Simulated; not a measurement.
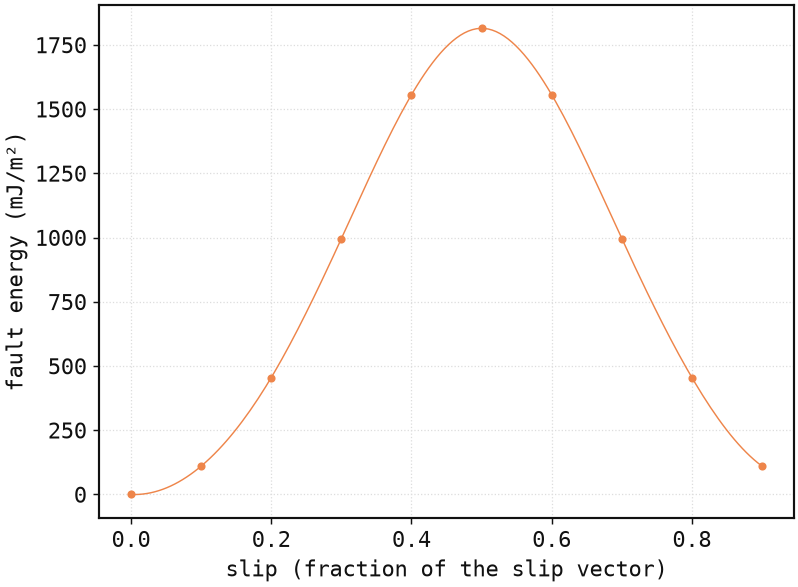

The picture above shows the fault energy against slip for Si, space group Fd-3m (No. 227).

Starting cell:
```yaml
crystal:
  lattice:
    - [2.71547, -2.71547, 0.00000]
    - [2.71547, 0.00000, -2.71547]
    - [5.43094, 5.43094, 5.43094]
  atoms:
    - { symbol: Si, position: [0.66667, 0.66667, 0.54163] }
    - { symbol: Si, position: [0.00000, 0.00000, 0.20830] }
    - { symbol: Si, position: [0.33333, 0.33333, 0.87497] }
    - { symbol: Si, position: [0.66667, 0.66667, 0.79163] }
    - { symbol: Si, position: [0.00000, 0.00000, 0.45830] }
    - { symbol: Si, position: [0.33333, 0.33333, 0.12497] }
```

Calculation: rigid slide of a crystal across a plane by tilting cell vector c, one fault a cell, unrelaxed, by plane-wave density functional theory with PAW datasets, free energies less that of the undisturbed cell; scalar-relativistic. Level: r2SCAN, no spin polarisation.

wave cutoff 500 eV; k mesh 8×8×3; occupations Gaussian; smearing width 0.05 eV; k shift (0, 0, 0) (mesh steps); start as given; height of the cut 0 (fraction of cell vector c); slip vector (1, 0) (multiples of cell vectors a and b).

The points at slip 0.6, 0.7, 0.8 and 0.9 follow from computed ones by symmetry.

From this curve and the settings, what does the calculation give for the shear traction and gap on the k mesh at the same points?

The shear traction goes from 0.00 GPa at slip 0.0 to −5.86 GPa at 0.9, not monotonically, with a high of 15.52 GPa at 0.3 and a low of −15.52 GPa at 0.7. The gap on the k mesh is closed at 7 of the 10 points and is largest, 0.870 eV, at 0.0.

| slip (fraction of the slip vector) | shear traction (GPa) | gap on the k mesh (eV) |
| --- | --- | --- |
| 0.0 | 0.00 | 0.870 |
| 0.1 | 5.86 | 0.345 |
| 0.2 | 12.07 | 0.000 |
| 0.3 | 15.52 | 0.000 |
| 0.4 | 12.59 | 0.000 |
| 0.5 | 0.00 | 0.000 |
| 0.6 | −12.59 | 0.000 |
| 0.7 | −15.52 | 0.000 |
| 0.8 | −12.07 | 0.000 |
| 0.9 | −5.86 | 0.345 |

Limits of the calculation: gap closes along the scan on a mesh chosen for the insulator; odd k mesh can miss points on the zone edge; reference crystal is not relaxed.

Cost: 6 of the runs behind this (r2SCAN single point; inputs of 6 atoms) took 12 to 42 s of wall time each (median 34 s), on 2 threads of Intel Xeon at 2.5 GHz (Skylake/Cascade Lake). Launch command: `dft run input.yaml --threads 2 --pin off --max-ram 5120MiB --backend cpu --events-out ev --progress --plain --runs-dir out`. The hosts were shared, and the program was a development build.
